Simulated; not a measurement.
# Run report: Mo3Si, geometry relaxation (part 2 of 2)

Mo3Si (P1, 8 atoms in the cell); DFT PBEsol, scalar-relativistic, plane waves, PAW, no spin polarisation; cutoff 420 eV, 8×8×8 k-mesh, Gaussian smearing of 0.15 eV. The structure derives from an entry of the Crystallography Open Database. It belongs to a series of runs on one base structure; here: all atoms moved at random, sigma 0.05 A a component; relaxed back.

Geometry of the input (Å; fractional positions):
```
4.8616  0.0000  0.0000
0.0000  4.8616  0.0000
0.0000  0.0000  4.8616
Si -0.0074  0.0015  -0.0069
Si 0.4945  0.5040  0.4959
Mo 0.2355  0.0117  0.4980
Mo 0.4908  0.7484  0.0050
Mo 0.7679  0.0040  0.5132
Mo 0.5104  0.2556  -0.0043
Mo -0.0152  0.4871  0.7567
Mo 0.0236  0.4877  0.2425
```

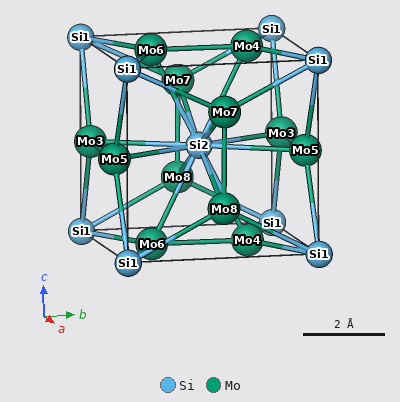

The geometry at step 2 of the log (ball-and-stick view of the cell of the calculation, seen slightly off an axis; atoms are numbered from 1 in the order of the input).

The program's output, continued:
```
relax step   4: F+E_penalty+E_count = -30630.78302413 eV  Δ(F+E_penalty+E_count) = -4.645e-4 eV  max|allowed force component| = 8.677e-4 eV/Å  Δτ_max = 0.0010 Å  P = +0.020 GPa  Ω = 114.907 Å³  energy of the carried Pulay correction = -6.487e-7 eV  (6 SCF iters, dr2 threshold 8.00e-7 eV, accepted)
Initial wavefunctions: pseudopotential atomic-orbital guess (no wavefunctions were taken with the density)
iter 1 solved again at ethr=3.99e-8 eV; its pass at ethr=3.10e-3 eV (dr2=3.67e-5 eV) is discarded
SCF iter   1: F=—  HF=-30630.783080 eV  |F-HF|=—  |Δ(HF+E_count)|=         —  Δρ=7.22e-7  dr2=4.17e-10  ethr=3.99e-8  ⟨swp⟩=4.0  Hψ=92161  notcnv=0
eigensolver tolerance schedule: the retry pair's looser diagonalisation over-reported the residual by 87995.71 of it (diagonalisation noise at an unbounded share of the residual, at the tolerance the schedule requests for it); recorded, not acted on — ethr = c·dr2/N_el stays at c = 1.0e-1
preconditioner: auto → Kerker (q_TF=auto, 2.629 Å⁻¹)  [metal: Δε(μ)=0.025 eV  Ē_g=5.375 eV  σ=0.150 eV  W_gap=0.09  n_scr=32 (ndim 8)  ℏωp=23.0 eV  f_vac=0.000  D(μ)=4.15/eV (n_scr^D=26)]
SCF iter   2: F=—  HF=-30630.783024 eV  |F-HF|=—  |Δ(HF+E_count)|=   5.59e-5  Δρ=3.53e-7  dr2=1.10e-10  ethr=1.00e-12  ⟨swp⟩=3.4  Hψ=35991  notcnv=0
iter 3 did not close the SCF: its close was put off for the readings that it lacked (scf_convergence_deferred on its scf_iter line)
SCF iter   3: F=-30630.783024 eV  HF=-30630.783024 eV  |F-HF|=2.91e-11  |Δ(HF+E_count)|=  1.09e-11  Δρ=2.36e-7  dr2=4.80e-11  ethr=1.00e-12  ⟨swp⟩=1.0  Hψ=14560  notcnv=0
iter 4 did not close the SCF: its close was put off for the readings that it lacked (scf_convergence_deferred on its scf_iter line)
SCF iter   4: F=-30630.783024 eV  HF=-30630.783024 eV  |F-HF|=7.28e-12  |Δ(HF+E_count)|=  1.09e-11  Δρ=9.40e-8  dr2=8.00e-12  ethr=1.00e-12  ⟨swp⟩=1.0  Hψ=14560  notcnv=0
iter 5 did not close the SCF: its close was put off for the readings that it lacked (scf_convergence_deferred on its scf_iter line)
SCF iter   5: F=-30630.783024 eV  HF=-30630.783024 eV  |F-HF|=0.00e0  |Δ(HF+E_count)|=    0.00e0  Δρ=3.96e-8  dr2=1.44e-12  ethr=1.00e-12  ⟨swp⟩=1.0  Hψ=14560  notcnv=0
iter 6 did not close the SCF: its close was put off for the readings that it lacked (scf_convergence_deferred on its scf_iter line)
SCF iter   6: F=-30630.783024 eV  HF=-30630.783024 eV  |F-HF|=3.64e-12  |Δ(HF+E_count)|=  3.64e-12  Δρ=2.37e-8  dr2=4.88e-13  ethr=1.00e-12  ⟨swp⟩=1.0  Hψ=14560  notcnv=0
SCF iter   7: F=-30630.783024 eV  HF=-30630.783024 eV  |F-HF|=1.09e-11  |Δ(HF+E_count)|=  3.64e-12  Δρ=9.53e-9  dr2=6.61e-14  ethr=1.00e-12  ⟨swp⟩=1.0  Hψ=30160  notcnv=0
SCF 5 converged in 7 iterations: F = -30630.783024 eV  dr2 = 6.61e-14
relax step   5: F+E_penalty+E_count = -30630.78302413 eV  Δ(F+E_penalty+E_count) = +0.000e0 eV  max|allowed force component| = 8.676e-4 eV/Å  Δτ_max = 0.0000 Å  P = +0.020 GPa  Ω = 114.907 Å³  stress off target by 2.60e-2 GPa  SCF on the basis re-selected at this cell (its energy is not comparable with the rows above)  (7 SCF iters)
basis re-selected at this cell: Δ(F+E_penalty+E_count) = +0.000e0 eV, ΔP = +0.000 GPa vs the last step (what re-selecting the basis moved, of the pressure what is left beyond the Pulay correction that the steps carried, after the strain that the cell walked since its last selection, with what the two solves' SCF thresholds leave and, on support functions, any second-order correction that the steps lacked; it is no measure of the basis error at this ecutwfc). This SCF's stress stands 2.60e-2 GPa from its target on what of the cell is left free (relax.cell.stress_tol is 1.00e-1 GPa) and its largest allowed force component is 8.68e-4 eV/Å (relax.f_tol is 1.00e-2 eV/Å): within both
SCF converged after 7 iterations
Free energy (F): -30630.783024 eV
Harris-Foulkes:  -30630.783024 eV  (|F-HF|=1.09e-11)
Internal energy: -30630.736386 eV  (E = F + TS)
E sigma→0 (E₀):  -30630.759705 eV
Entropy (-TS):   -0.046638 eV (-5.830 meV/atom)
Fermi energy:    20.009445 eV
--- Per-component energies (eV) ---
  E_band       = -319.039384
  E_kinetic    = 2749.778352
  E_local      = -5454.940562  (includes V_loc(G=0)·N_el)
  E_nonlocal   = 920.567622
  E_hartree    = 1910.247498
  E_xc         = -1212.367913
  E_vxc        = -1475.991701  (∫ρ·V_xc dr)
  E_paw        = -19863.104892  (= ΣΔE_a)
  E_vpaw       = -878.948324  (= ΣTr[D̂ρ^β])
  E_aug_tail   = 0.000249  (compensation charges beyond the density's cutoff)
  E_ewald      = -9682.235657
  E_core_change = 1.318917  (= ΣΔE_core)
  E_smearing   = -0.046638  (= −TS)
  E_closure    = 0.000000  (closes the sum)
  Σ components = -30630.783024   (vs F -30630.783024, Δ=0.00e0)
--- Forces (eV/Å), atoms counted from 1 ---
  atom   1  Si    -0.00002298    -0.00007711     0.00012003
  atom   2  Si     0.00003451     0.00007178    -0.00002166
  atom   3  Mo     0.00058555    -0.00012220    -0.00013057
  atom   4  Mo     0.00012707    -0.00060459     0.00001081
  atom   5  Mo    -0.00050807     0.00002989     0.00019507
  atom   6  Mo    -0.00012496     0.00050302    -0.00001322
  atom   7  Mo    -0.00015219    -0.00003101     0.00070717
  atom   8  Mo     0.00006108     0.00023023    -0.00086763
  max |Σ_I F_I| component: 1.97e-9 eV/Å
--- Stress (GPa, compression-positive) ---
        0.025384      -0.000652      -0.002254
       -0.000652       0.018186       0.000901
       -0.002254       0.000901       0.015725
  P = ⅓ Tr σ = 0.0198 GPa (0.198 kbar)
--- Band table (eV; the first three rows and the last of 260) ---
  k-point 0: bands = ["-41.1869", "-41.0617", "-41.0617", "-40.7105", "-40.7105", "-40.7105", "-16.5028", "-16.5026", "-16.2865", "-15.4695", "-15.4694", "-15.4694", "-14.9406", "-14.9406", "-14.9406", "-14.9085", "-14.9084", "-14.9084", "-14.7734", "-14.7734", "-14.7734", "-13.9796", "-13.9795", "-13.9794", "9.3801", "11.0128", "14.5160", "14.5161", "14.5161", "14.9802", "14.9803", "14.9804", "15.2890", "15.2891", "15.7536", "16.9319", "16.9647", "16.9648", "16.9651", "17.7752", "17.7753", "17.7754", "18.3991", "18.3993", "21.2790", "21.2790", "21.2792", "22.1362", "22.4368", "22.4369", "22.7027", "22.7030", "22.7030", "22.7825", "22.7826", "22.7826"]
  k-point 1: bands = ["-41.1792", "-41.0653", "-41.0518", "-40.7257", "-40.7105", "-40.7105", "-16.4997", "-16.4581", "-16.2559", "-15.4668", "-15.4667", "-15.4446", "-14.9765", "-14.9765", "-14.9343", "-14.9283", "-14.8677", "-14.8677", "-14.7810", "-14.7810", "-14.7798", "-14.0833", "-13.9798", "-13.9797", "9.4851", "10.9745", "14.5689", "14.5689", "14.6378", "14.7272", "15.0467", "15.0468", "15.2249", "15.6155", "15.8833", "16.6713", "16.8301", "16.8303", "16.9778", "17.7664", "17.9127", "17.9128", "18.4655", "18.4944", "21.0410", "21.1740", "21.1741", "22.1442", "22.2608", "22.3112", "22.5478", "22.5480", "22.5827", "22.6951", "22.6954", "22.8727"]
  k-point 2: bands = ["-41.1598", "-41.0758", "-41.0210", "-40.7683", "-40.7105", "-40.7105", "-16.4904", "-16.4208", "-16.0732", "-15.4607", "-15.4607", "-15.3766", "-15.0106", "-15.0106", "-14.9852", "-14.9164", "-14.8244", "-14.8243", "-14.7982", "-14.7968", "-14.7968", "-14.3728", "-13.9804", "-13.9803", "9.7741", "10.8829", "14.1644", "14.7115", "14.7116", "14.8634", "15.1910", "15.1910", "15.3643", "15.9340", "16.2454", "16.4453", "16.6883", "16.6885", "17.1063", "17.7283", "18.0093", "18.0094", "18.5295", "18.6540", "20.2831", "20.9745", "20.9746", "21.7958", "21.9626", "22.1071", "22.1636", "22.1638", "22.6043", "22.6079", "22.6082", "23.0683"]
  k-point 259: bands = ["-40.9109", "-40.9109", "-40.9109", "-40.9108", "-40.9108", "-40.9108", "-15.3710", "-15.3710", "-15.3534", "-15.3534", "-15.3533", "-15.3532", "-15.3531", "-15.3531", "-14.9407", "-14.9407", "-14.9406", "-14.9406", "-14.9406", "-14.9405", "-14.8582", "-14.8582", "-14.8581", "-14.8581", "11.3570", "11.3570", "15.1429", "15.1429", "15.1430", "15.1430", "15.1430", "15.1431", "16.7750", "16.7751", "16.7751", "16.7753", "16.7753", "16.7753", "18.1889", "18.1889", "18.1891", "18.1892", "18.8013", "18.8014", "18.8014", "18.8015", "18.8016", "18.8016", "21.3012", "21.3012", "21.3012", "21.3014", "21.3015", "21.3016", "22.2949", "22.2949"]
--- Relaxed structure (4 steps of the walk, 4 accepted, 1 SCFs on fresh bases) ---
  F+E_penalty+E_count = -30630.78302413 eV   max|allowed force component| = 8.676e-4 eV/Å   (the final SCF, on the basis selected at the relaxed cell)
  cell:  # Å, volume = 114.9068 Å³
    - [4.861551961494936, 1.3374756264137208e-5, 4.670927049506887e-5]
    - [1.3374756264137208e-5, 4.86165376099111, -1.8842175101598403e-5]
    - [4.670927049506887e-5, -1.8842175101598403e-5, 4.861685595030432]
  atoms:
    - { symbol: Si, position: [5.399017805943484e-7, 7.457838427854743e-7, -2.9860883701155912e-6] }
    - { symbol: Si, position: [0.4999996913015173, 0.4999987977178307, 0.5000005886397979] }
    - { symbol: Mo, position: [0.24999529172277715, 1.1318385657626023e-6, 0.5000013014736405] }
    - { symbol: Mo, position: [0.4999983971338837, 0.7500053398848519, -1.232021364425661e-7] }
    - { symbol: Mo, position: [0.7500025500217431, -1.0214584509021504e-6, 0.49999641049066545] }
    - { symbol: Mo, position: [0.5000021992227623, 0.24999750125544615, 1.912205389670911e-7] }
    - { symbol: Mo, position: [2.2824172211854384e-6, 0.5000006574560315, 0.7499970121711734] }
    - { symbol: Mo, position: [-9.517216852376683e-7, 0.4999968474218823, 0.25000760529469096] }
```

Trajectory as extended XYZ (Å, eV, eV/Å), 5 frames, from step=1 to step=5:
```
8
Lattice="4.8616 0.0000 0.0000 0.0000 4.8616 0.0000 0.0000 0.0000 4.8616" Properties=species:S:1:pos:R:3:forces:R:3 step=1 energy=-30630.17892 pressure_GPa=2.79
Si   -0.0359    0.0073   -0.0336    0.4388  -0.6082   0.6706
Si    2.4039    2.4503    2.4109    0.4344   0.0840   0.2888
Mo    1.1449    0.0569    2.4213    2.5932  -0.9690   0.1757
Mo    2.3858    3.6383    0.0242    0.6715   0.6280  -0.3330
Mo    3.7333    0.0194    2.4949   -2.6998  -0.4950  -1.1869
Mo    2.4813    1.2426   -0.0211   -0.8170  -0.7650   0.3711
Mo   -0.0739    2.3683    3.6786    1.2340   1.2164  -0.9943
Mo    0.1146    2.3709    1.1788   -1.8550   0.9087   1.0080
8
Lattice="4.8334 0.0048 -0.0425 0.0048 4.8680 0.0117 -0.0425 0.0117 4.8621" Properties=species:S:1:pos:R:3:forces:R:3 step=2 energy=-30630.64928 pressure_GPa=1.78
Si   -0.0049    0.0168   -0.0183    0.1041   0.1443   0.1016
Si    2.3869    2.4361    2.4128    0.0503  -0.2401   0.1105
Mo    1.1847   -0.0385    2.4258    0.3841   0.7362  -0.2030
Mo    2.4429    3.6456   -0.0084   -0.3948   0.1200  -0.1087
Mo    3.6306   -0.0263    2.3666   -0.5568   0.6263   0.5128
Mo    2.4051    1.2132   -0.0040    0.1498  -0.0046  -0.2268
Mo    0.0014    2.4887    3.6699   -0.5541  -0.7437  -0.1749
Mo   -0.0576    2.4756    1.2339    0.8175  -0.6385  -0.0115
8
Lattice="4.8619 0.0001 -0.0063 0.0001 4.8633 0.0022 -0.0063 0.0022 4.8645" Properties=species:S:1:pos:R:3:forces:R:3 step=3 energy=-30630.78256 pressure_GPa=-0.24
Si    0.0000    0.0001   -0.0004    0.0013  -0.0006   0.0016
Si    2.4278    2.4328    2.4304    0.0002  -0.0016  -0.0023
Mo    1.2118    0.0008    2.4303    0.0148   0.0034   0.0007
Mo    2.4315    3.6479   -0.0018   -0.0074  -0.0060   0.0041
Mo    3.6436    0.0009    2.4271   -0.0134   0.0032   0.0077
Mo    2.4308    1.2159   -0.0027    0.0018   0.0026  -0.0014
Mo   -0.0050    2.4332    3.6499    0.0021  -0.0008   0.0029
Mo   -0.0013    2.4322    1.2182    0.0005  -0.0001  -0.0133
8
Lattice="4.8616 0.0000 0.0000 0.0000 4.8617 -0.0000 0.0000 -0.0000 4.8617" Properties=species:S:1:pos:R:3:forces:R:3 step=4 energy=-30630.78302 pressure_GPa=0.02
Si    0.0000    0.0000    0.0000    0.0000  -0.0001   0.0001
Si    2.4308    2.4308    2.4309    0.0000   0.0001   0.0000
Mo    1.2154    0.0000    2.4309    0.0006  -0.0001  -0.0001
Mo    2.4308    3.6463    0.0000    0.0001  -0.0006   0.0000
Mo    3.6462    0.0000    2.4309   -0.0005   0.0000   0.0002
Mo    2.4308    1.2154    0.0000   -0.0001   0.0005   0.0000
Mo    0.0001    2.4308    3.6462   -0.0002   0.0000   0.0007
Mo    0.0000    2.4308    1.2154    0.0001   0.0002  -0.0009
8
Lattice="4.8616 0.0000 0.0000 0.0000 4.8617 -0.0000 0.0000 -0.0000 4.8617" Properties=species:S:1:pos:R:3:forces:R:3 step=5 energy=-30630.78302 pressure_GPa=0.02
Si    0.0000    0.0000    0.0000    0.0000  -0.0001   0.0001
Si    2.4308    2.4308    2.4309    0.0000   0.0001   0.0000
Mo    1.2154    0.0000    2.4309    0.0006  -0.0001  -0.0001
Mo    2.4308    3.6463    0.0000    0.0001  -0.0006   0.0000
Mo    3.6462    0.0000    2.4309   -0.0005   0.0000   0.0002
Mo    2.4308    1.2154    0.0000   -0.0001   0.0005   0.0000
Mo    0.0001    2.4308    3.6462   -0.0002   0.0000   0.0007
Mo    0.0000    2.4308    1.2154    0.0001   0.0002  -0.0009
```

Key numbers:

```tsv
quantity	value
outcome	converged
space group (tolerance 0.01 Å)	P1 (1) → Pm-3n (223)
electrons treated	92
free energy	−30630.7830 eV
Fermi energy	20.009 eV
gap on the k-point mesh	none (metallic)
pressure	0.02 GPa
final volume	114.91 Å³
largest force (length of the vector) at the end	0.001 eV/Å
final cell	a = 4.862 Å, b = 4.862 Å, c = 4.862 Å, α = 90.00°, β = 90.00°, γ = 90.00°
hardware	2 threads of Arm Neoverse V2, 24 GiB of memory available, shared host
wall time	6.6 min (CPU time 13 min)
peak memory	1.3 GiB
```
